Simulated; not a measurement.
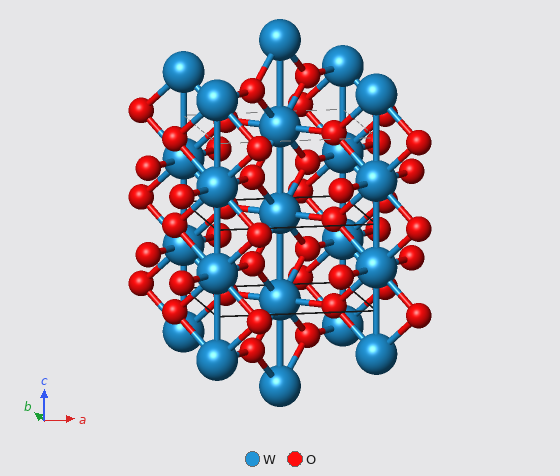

The compound is WO₂ (space group P4_2/mnm, No. 136), taken as coordinates from a relaxation with the program, DFT PBE, scalar-relativistic, plane waves, PAW.

Bonds are taken as O–W below 2.3 Å and W–W below 3 Å. Simplification: prune 0- and 1-connected atoms, fold 2-connected ones into links.

What kind of net remains, and which atoms are its nodes?

A binodal (3,8)-connected, three-periodic net: O is a 3-connected node; W is an 8-connected node, in the ratio 2:1.

Is the net interpenetrated?

It is a single net, without interpenetration.

Give the point symbol of each node (shortest cycle at each angle).

O: 3·5²; W: 3⁴·4²·5⁶·6¹²·7³·8.

Run time: the PBE cell relaxation behind this (6 atoms in its input) took 60 s of wall time on one thread of Arm Neoverse V1, with a peak memory of 0.47 GiB. The host was shared, so the time is rough. The program was a development build.
